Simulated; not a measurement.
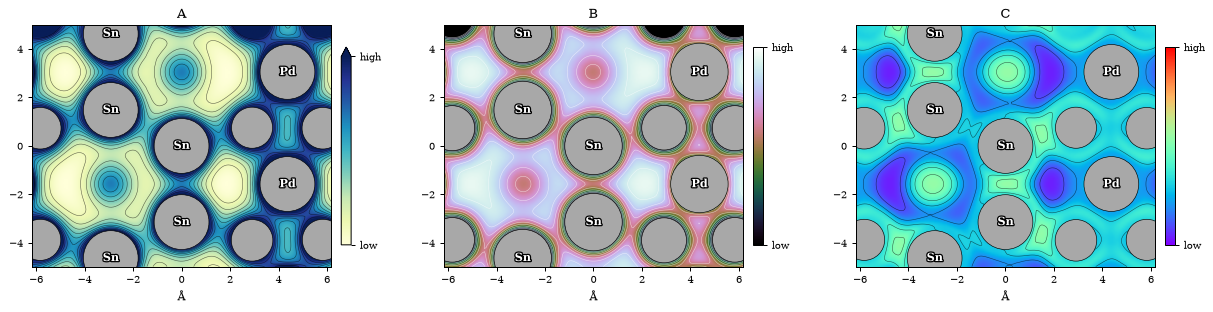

Sn4Pd: 3 fields on the (101̄) plane of the conventional cell, with unlabelled colour scales. Grey discs cover the atomic cores.

Space group Ccce.

The calculation used an electronic-structure code, DFT PBE, scalar-relativistic, plane waves, PAW.

> Which field does each panel show? The fields are: electron localisation function, electrostatic potential energy of an electron and valence pseudo-density.

Panel A: valence pseudo-density. Panel B: electrostatic potential energy of an electron (low next to the atoms, rising into the space between them). Panel C: electron localisation function. From the grid: Sn–Sn (3.14 Å): the density is about 0.22 e/Å³ at the midpoint; the ELF reaches about 0.55 near the midpoint.

Timing: the PBE cell relaxation behind this (10 atoms in its input) took 5.7 min of wall time on 2 threads of Arm Neoverse V2, with a peak memory of 1.2 GiB. The host was shared with other jobs. The program was a development build.
